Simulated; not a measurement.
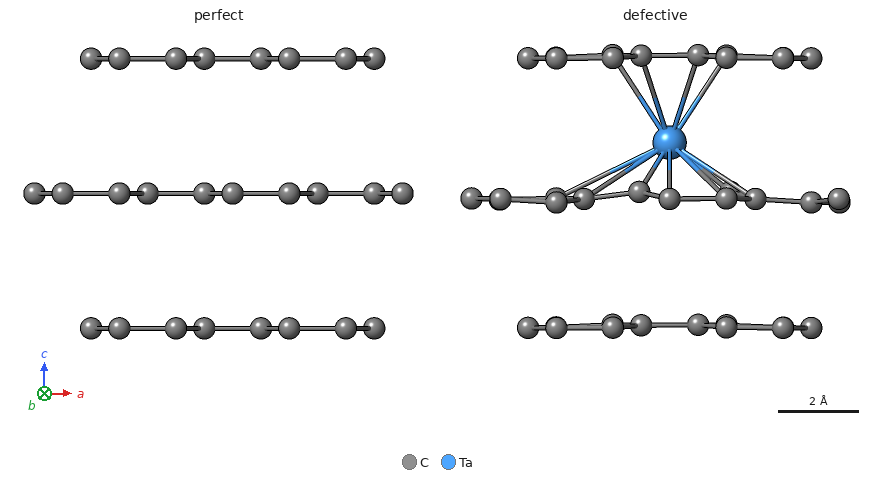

Left: perfect C. Right: the same region with one point defect, after relaxing the atoms in a supercell of 36 sites. A ball-and-stick model of the atoms within 5.4 Å of one point, in a slice 5.0 Å thick across the line of sight, seen along the b axis.

Theory: DFT, PBE, plane-wave PAW, default files, scalar-relativistic. Set-up: plane-wave cutoff 420 eV; k-point mesh 3 × 3 × 3; occupations fermi dirac; smearing width 0.01 eV; no spin polarisation. A uniform background neutralises the charged cell. The axes drawn are those of the host's conventional cell.

Which defect is it?

Answer. A carbon atom is replaced by tantalum.

The charge state of the cell is +1.

How does the lattice respond?

Answer. In the host the C atom has 3 C at 1.43 Å; the Ta atom ends with 3 C at 1.97 Å. Of the host's atoms, a carbon atom moves furthest from its site, by 0.24 Å. The Ta atom itself moves about 1.27 Å from where it was put, the exact value depending on how a shift of the host is counted.

Limits of the set-up: the periodic images lie only 6.8 Å apart, so the values are limited by the cell's size; the cell is charged, on a uniform background, and energies carry no finite-size correction.

The run behind this (36 atoms in its input) took 4.2 min of wall time on one thread of Intel Xeon Platinum 8259CL (Skylake/Cascade Lake). Launch command: `dft run input.yaml --threads 1 --pin off --max-ram 2560MiB --backend cpu --events-out ev --progress --plain --runs-dir out`. The machine was shared, so the time is rough. The program was a development build.
